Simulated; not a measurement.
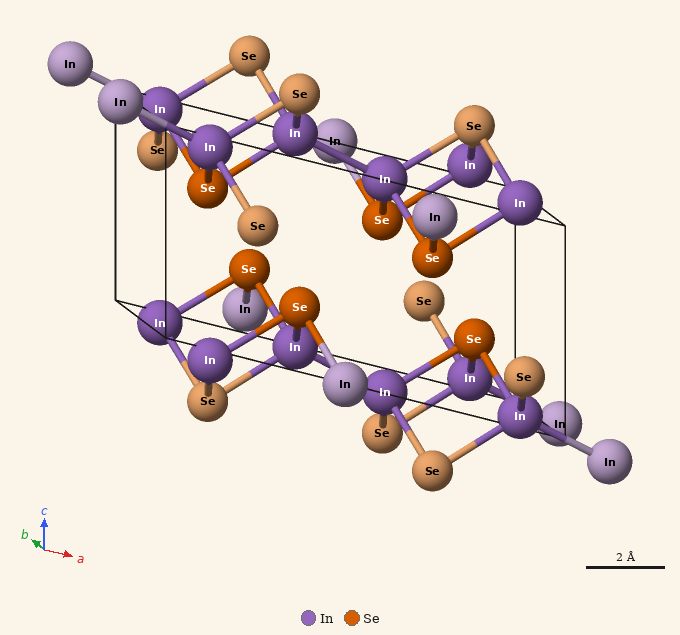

Fig. 1: The input geometry (ball-and-stick view of the cell 2 times as large as that of the calculation, set on its symmetry axes, seen slightly off an axis; neighbours outside the cell are drawn fainter). An atom can appear more than once, as a periodic image. Near neighbours in the periodic cell (some may lie outside the picture): In has 1 In at 2.83 Å and 3 Se at 2.63 to 2.76 Å; Se has 3 In at 2.63 to 2.76 Å.

Single-point calculation, with input and output: InSe

- system: InSe (4 atoms in the cell)
- method: DFT PBE, scalar-relativistic, plane waves, PAW, PAW set soft_1, no spin polarisation

The structure derives from an entry of the Crystallography Open Database. Figures and captions count atoms from 1; the log counts them from 0 in places.

The program's output:
```
Engine: dft, aarch64-unknown-linux-gnu
Pseudopotentials: kind: paw
Pseudopotential: In, paw, valence charge 13, recommended cutoff 420 eV (normal), [file]
Pseudopotential: Se, paw, valence charge 16, recommended cutoff 420 eV (normal), [file]
Functional definition: PBE
  parameter kappa = 0.804
  parameter beta = 0.06672455060314922
  exchange = pbe_x(kappa = kappa, mu = beta*pi^2/3)
  correlation = pbe_c(beta = beta)
Crystal: 4 atoms, lattice volume = 128.427 Å³
Basis set: ecut = 420 eV, 2513 PW (Γ), exchange–correlation on 90×90×80 points (8 copies of the dense FFT grid, shifted against one another)
Bands: 35, of which v1, the nominal top of the filled ones, is band 29 counted from 1 (28 counted from 0)
Symmetry: 2 space group operations
Space group: C2 (ITA 5), of the structure as read, at distance tolerance 5.0e-5 Å
k-points: 114 of 384 (time reversal used)
Non-local potential: In, projectors of the file, l = 0: 2, l = 1: 2, l = 2: 2, l = 3: 1
Non-local potential: Se, projectors of the file, l = 0: 2, l = 1: 2, l = 2: 3, l = 3: 1
PAW form: soft (Blöchl's): semilocal exchange-correlation on the pseudo side does not see the compensation charge
PAW one-centre angular grid: In, 590 points (default); XC on 64 Gauss nodes
PAW one-centre angular grid: Se, 590 points (default); XC on 64 Gauss nodes
Initial density: superposition of atomic densities (chi_scale 0.1, normalization cell, long waves kept (reshape's long-wave potential 0.05 eV rms))
Initial wavefunctions: pseudopotential atomic-orbital guess
Functional: x = pbe(κ = 0.804, μ = 0.2195149727645171), c = pbe(β = 0.06672455060314922)
SCF iter   1: F=—  HF=-22137.000187 eV  |F-HF|=—  |Δ(HF+E_count)|=         —  Δρ=3.86e-2  dr2=3.66e0  ethr=3.10e-3  ⟨swp⟩=6.6  Hψ=16677  notcnv=0
preconditioner: auto → Resta (q_TF=auto, 2.390 Å⁻¹)  ε∞=3.0  [insulator: Δε(μ)=0.968 eV  Ē_g=14.327 eV  σ=0.050 eV  W_gap=1.00  n_scr=36 (ndim 8)  ℏωp=20.2 eV  f_vac=0.075  D(μ)=0.00/eV (n_scr^D=0)  ε∞_Penn≈3.0]
SCF iter   2: F=—  HF=-22136.060273 eV  |F-HF|=—  |Δ(HF+E_count)|=   9.40e-1  Δρ=1.57e-2  dr2=3.35e-1  ethr=3.10e-3  ⟨swp⟩=4.0  Hψ=8056  notcnv=0  defer=169
SCF iter   3: F=—  HF=-22135.949683 eV  |F-HF|=—  |Δ(HF+E_count)|=   1.11e-1  Δρ=6.69e-3  dr2=5.61e-2  ethr=5.78e-4  ⟨swp⟩=2.6  Hψ=7855  notcnv=0  defer=169
SCF iter   4: F=—  HF=-22135.939973 eV  |F-HF|=—  |Δ(HF+E_count)|=   9.71e-3  Δρ=1.36e-3  dr2=4.60e-3  ethr=9.68e-5  ⟨swp⟩=2.0  Hψ=7642  notcnv=0  defer=169
SCF iter   5: F=—  HF=-22135.940897 eV  |F-HF|=—  |Δ(HF+E_count)|=   9.23e-4  Δρ=6.18e-4  dr2=5.50e-4  ethr=7.92e-6  ⟨swp⟩=2.0  Hψ=7127  notcnv=0  defer=169
SCF iter   6: F=—  HF=-22135.941710 eV  |F-HF|=—  |Δ(HF+E_count)|=   8.13e-4  Δρ=1.56e-4  dr2=4.52e-5  ethr=9.48e-7  ⟨swp⟩=2.0  Hψ=4847  notcnv=0  defer=169
SCF iter   7: F=—  HF=-22135.941788 eV  |F-HF|=—  |Δ(HF+E_count)|=   7.80e-5  Δρ=4.12e-5  dr2=2.13e-6  ethr=7.79e-8  ⟨swp⟩=2.0  Hψ=6116  notcnv=0  defer=169
SCF iter   8: F=-22135.941796 eV  HF=-22135.941796 eV  |F-HF|=1.64e-7  |Δ(HF+E_count)|=   8.33e-6  Δρ=7.42e-6  dr2=9.85e-8  ethr=1.72e-10  ⟨swp⟩=13.2  Hψ=30877  notcnv=0
SCF 1 converged in 8 iterations: F = -22135.941796 eV  dr2 = 9.85e-8
  greatest PAW one-centre occupation: 1.000 electrons in one spin orbital (limit 2), on the Se atom at site 2 (counted from 0), in its partial waves of l = 2
```

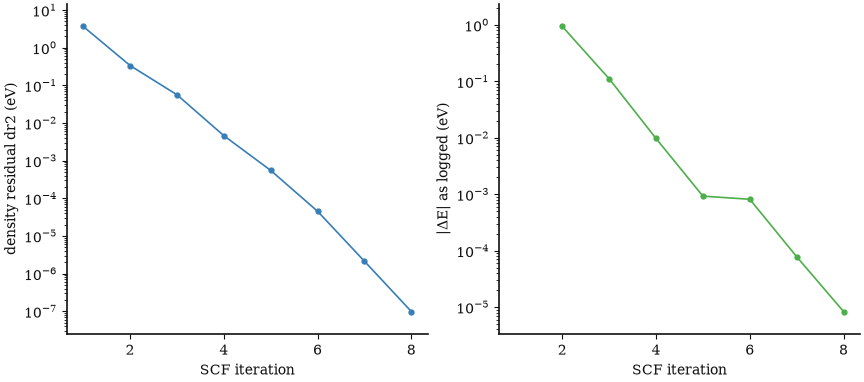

Fig. 2: Convergence of the self-consistent field: density residual dr2 and size of the energy change against the SCF iteration. The residual falls at every step.

```
SCF converged after 8 iterations
Free energy (F): -22135.941796 eV
Harris-Foulkes:  -22135.941796 eV  (|F-HF|=1.64e-7)
Internal energy: -22135.941796 eV  (E = F + TS)
E sigma→0 (E₀):  -22135.941796 eV
Fermi energy:    6.367979 eV
--- Per-component energies (eV) ---
  E_band       = -976.147657
  E_kinetic    = 655.667299
  E_local      = -8707.592633  (includes V_loc(G=0)·N_el)
  E_nonlocal   = -54.250138
  E_hartree    = 4209.264714
  E_xc         = -454.768343
  E_vxc        = -357.615827  (∫ρ·V_xc dr)
  E_paw        = -12678.902283  (= ΣΔE_a)
  E_vpaw       = -930.867113  (= ΣTr[D̂ρ^β])
  E_aug_tail   = -0.000448  (compensation charges beyond the density's cutoff)
  E_ewald      = -5105.359965
  E_smearing   = -0.000000  (= −TS)
  E_closure    = 0.000000  (closes the sum)
  Σ components = -22135.941796   (vs F -22135.941796, Δ=0.00e0)
--- Forces (eV/Å), atoms counted from 1 ---
  atom   1  In     0.02723007    -0.33035367    -0.03935603
  atom   2  In    -0.02723007    -0.33035367     0.03935603
  atom   3  Se     0.03288101     0.33037124    -0.03341091
  atom   4  Se    -0.03288101     0.33037124     0.03341091
  max |Σ_I F_I| component: 3.51e-5 eV/Å
--- Stress (GPa, compression-positive) ---
        0.058914      -0.000000      -0.119903
       -0.000000       0.174659       0.000000
       -0.119901       0.000000       0.134905
  P = ⅓ Tr σ = 0.1228 GPa (1.228 kbar)
--- Band table (eV; the first three rows and the last of 114) ---
  k-point 0: bands = ["-41.2466", "-41.2466", "-41.2442", "-41.2442", "-41.2273", "-41.2271", "-41.2162", "-41.2161", "-41.2110", "-41.2110", "-8.7517", "-8.6468", "-8.4946", "-8.4414", "-8.4133", "-8.4089", "-8.3586", "-8.3352", "-8.2941", "-8.1538", "-7.1600", "-5.8638", "0.7035", "2.0311", "2.4358", "3.8025", "3.9391", "4.6758", "4.7073", "7.9695", "8.3625", "9.0392", "10.3837", "11.2425", "11.2870"]
  k-point 1: bands = ["-41.2466", "-41.2466", "-41.2442", "-41.2442", "-41.2273", "-41.2271", "-41.2162", "-41.2161", "-41.2110", "-41.2110", "-8.7547", "-8.6463", "-8.4945", "-8.4410", "-8.4135", "-8.4091", "-8.3584", "-8.3351", "-8.2942", "-8.1545", "-7.1036", "-5.9357", "0.6413", "1.8669", "2.6412", "3.9537", "3.9889", "4.7082", "4.8238", "7.6151", "7.9242", "9.4022", "10.2451", "11.2300", "11.8102"]
  k-point 2: bands = ["-41.2466", "-41.2466", "-41.2442", "-41.2441", "-41.2273", "-41.2271", "-41.2162", "-41.2161", "-41.2111", "-41.2110", "-8.7603", "-8.6454", "-8.4943", "-8.4402", "-8.4140", "-8.4095", "-8.3580", "-8.3350", "-8.2944", "-8.1560", "-6.9652", "-6.1046", "0.5272", "1.6459", "3.0760", "3.9944", "4.3178", "4.6990", "4.9521", "7.1733", "7.5012", "9.4754", "10.0422", "11.5235", "11.9354"]
  k-point 113: bands = ["-41.2466", "-41.2465", "-41.2442", "-41.2441", "-41.2272", "-41.2271", "-41.2162", "-41.2161", "-41.2111", "-41.2110", "-8.7157", "-8.6456", "-8.5405", "-8.5066", "-8.4459", "-8.4095", "-8.3798", "-8.3097", "-8.2262", "-8.1440", "-6.9350", "-6.0090", "-0.1198", "1.1704", "3.4007", "3.9939", "4.5881", "4.7647", "5.5199", "7.7137", "8.5298", "9.4982", "10.7363", "11.0689", "11.7674"]
```

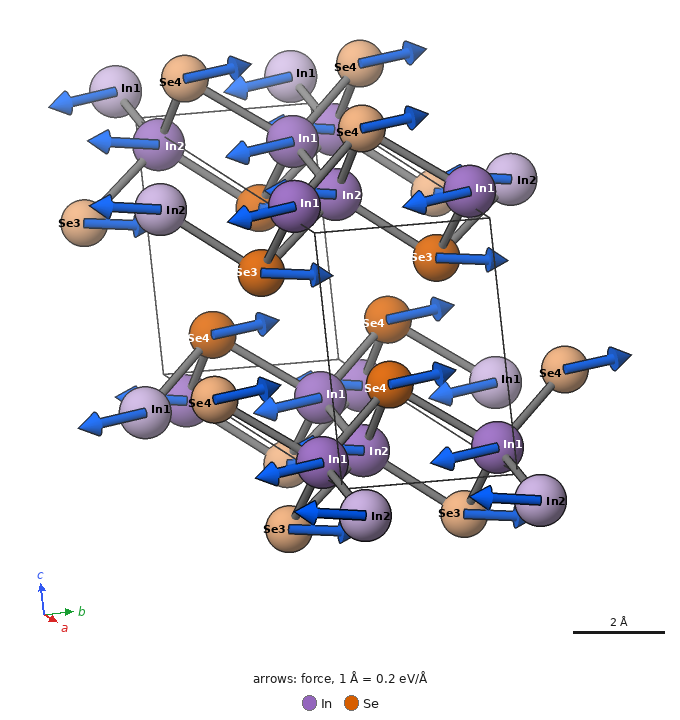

Fig. 3: Forces on the atoms as blue arrows (ball-and-stick view of the cell 2 times as large as that of the calculation, set on its symmetry axes, seen slightly off an axis; neighbours outside the cell are drawn fainter; atoms are numbered from 1 in the order of the input). The largest act on In1, In2 (0.33 eV/Å); Se3, Se4 (0.33 eV/Å). The geometry is not a stationary point of this energy.

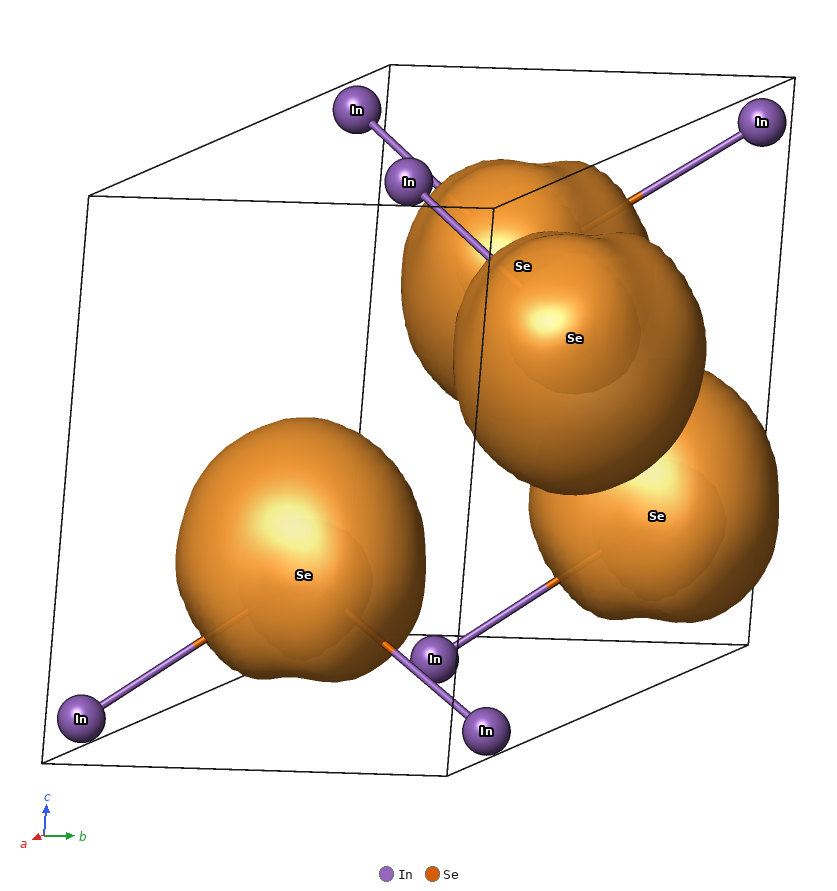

Fig. 4: Isosurface of the ELF at 0.7 (orange), seen slightly off an axis. Core shells and regions of very low density are left out. Sticks mark near contacts. The outline is the cell set on symmetry axes. Along the contacts the grid gives the following. In–Se (2.63 Å): the ELF is about 0.50 at the midpoint. In–In (2.83 Å): the ELF is about 0.60 at the midpoint. The plotted fields are those of the smooth pseudo-waves, so they aren't physical inside the PAW spheres.

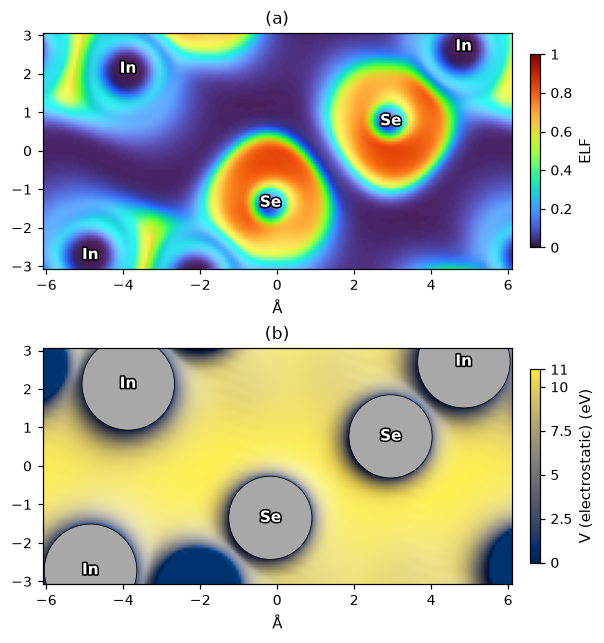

Fig. 5: (a) electron localisation function; (b) electrostatic potential (local pseudopotential plus Hartree) felt by an electron on the (010) plane of the conventional cell. Grey discs, where drawn, cover atomic cores. In–Se (2.72 Å): the ELF is about 0.50 at the midpoint. Outside the cores the potential energy rises away from the atoms and is highest about 2.1 Å from the nearest atoms; outside the discs it spans about 10 eV, and its zero is arbitrary.

The run was set up as follows.

Input:
```yaml
crystal:
  lattice:
    - [5.7418854575, -2.0623790766, -0.1306417848]
    - [5.7418854575, 2.0623790766, -0.1306417848]
    - [-1.6623467844, 0.0, 5.4603689881]
  atoms:
    - { symbol: In, position: [0.8798970786, 0.8959048326, 0.0533034054] }
    - { symbol: In, position: [0.1040951674, 0.1201029214, 0.9466965946] }
    - { symbol: Se, position: [0.6779663094, 0.6546922176, 0.6952062322] }
    - { symbol: Se, position: [0.3453077824, 0.3220336906, 0.3047937678] }
basis:
  ecutwfc: 420
kpoints:
  mp_grid: { grid: [8, 8, 6] }
hamiltonian:
  xc: pbe
  pseudopotentials: { kind: paw, paw: { folder: soft_1 } }
scf:
  occupations: { method: gaussian, width: 0.05 }
output:
  forces: true
  stress: true
  eigenvalues: true
  write_density: true
  write_potential: true
  elf: true
  volumetric_format: npy
```

Launch command:
```bash
dft run input.yaml --threads 2 --pin off --max-ram 4096MiB --backend cpu --events-out ev --progress --plain --runs-dir out
```

Results in brief:

- outcome: converged
- space group (tolerance 0.01 Å): C2 (5)
- electrons treated: 58
- free energy: −22135.9418 eV
- Fermi energy: 6.368 eV
- gap on the k-point mesh: 1.08 eV
- pressure: 0.12 GPa
- largest force (length of the vector): 0.334 eV/Å
- hardware: 2 threads of Arm Neoverse N1, 98 GiB of memory available, shared host
- wall time: 57 s (CPU time 1.9 min)
- peak memory: 0.62 GiB
